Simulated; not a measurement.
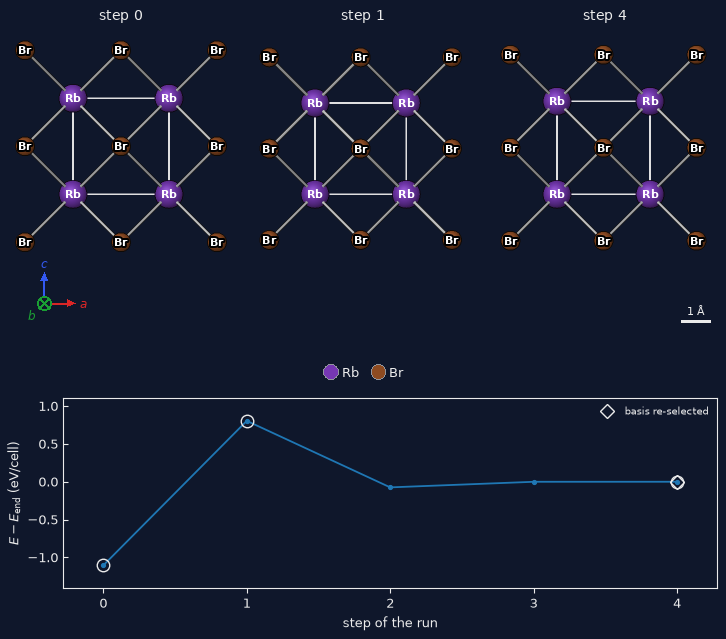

Frames of a relaxation of crystalline RbBr (set up in Pm-3m), marked on the history of the run. Style: ball-and-stick. Shown: the cell of the calculation, along the b axis.

Case: relaxed at 60 GPa.

Level of theory: DFT PBE, scalar-relativistic, plane waves, PAW.

Input
```yaml
crystal:
  lattice:
    - [3.3974669986, 0.0, 0.0]
    - [0.0, 3.3974669986, 0.0]
    - [0.0, 0.0, 3.3974669986]
  atoms:
    - { symbol: Rb, position: [0.0, 0.0, 0.0] }
    - { symbol: Br, position: [0.5, 0.5, 0.5] }
basis:
  ecutwfc: 420
kpoints:
  mp_grid: { grid: [8, 8, 8] }
hamiltonian:
  xc: pbe
scf:
  occupations: { method: gaussian, width: 0.02 }
output:
  forces: true
  stress: true
  eigenvalues: true
  write_density: true
  write_potential: true
  elf: true
  volumetric_format: npy
relax:
  adjacent_minimum: "off"
  f_tol: 0.008
  max_steps: 50
  cell: { stress_tol: 0.08, p_target: 60.0 }
```

Launched with:
```bash
dft run input.yaml --threads 1 --pin off --max-ram 1331MiB --backend cpu --events-out ev --progress --plain --runs-dir out
```

Question: What happens along the run?

Answer: After 3 accepted moves (4 points after the start) the energy has risen by 1.105 eV per cell of the calculation. With the target pressure of 60 GPa, the enthalpy E + pV changes by −0.214 eV per cell of the calculation. All forces vanish by symmetry, so only the cell relaxes. The pressure goes from 41.73 to 59.97 GPa. At 1 point the geometry stayed and the basis and grid were re-selected for the new cell (energy shift of 0.4 meV per cell of the calculation at most each time). No atom moves by more than 0.005 Å relative to the cell. The volume changes by −9.0 %, with a = b = c 3.397 → 3.293 Å (−3.1 %). Near-neighbour distances that change, for instance: Rb1–Rb1 3.397 → 3.293 Å, Rb1–Br2 2.942 → 2.851 Å. The space group stays Pm-3m (No. 221). The run took about 7 core-seconds on a shared host. Energy changes below include the shifts from bases selected anew. From step 0 to 1: volume −13.9 %, energy +1.909 eV per cell of the calculation. From step 1 to 4: volume +5.7 %, energy −0.805 eV per cell of the calculation.

```json
{"step": "0", "E − E(0), meV/atom": "0.00", "pressure, GPa": "41.73", "volume, Å³/atom": "19.608", "note": ""}
{"step": "1", "E − E(0), meV/atom": "954.60", "pressure, GPa": "73.66", "volume, Å³/atom": "16.878", "note": ""}
{"step": "2", "E − E(0), meV/atom": "515.17", "pressure, GPa": "58.73", "volume, Å³/atom": "17.947", "note": ""}
{"step": "3", "E − E(0), meV/atom": "552.14", "pressure, GPa": "59.97", "volume, Å³/atom": "17.847", "note": ""}
{"step": "4", "E − E(0), meV/atom": "552.32", "pressure, GPa": "59.97", "volume, Å³/atom": "17.847", "note": "same geometry, new basis"}
```
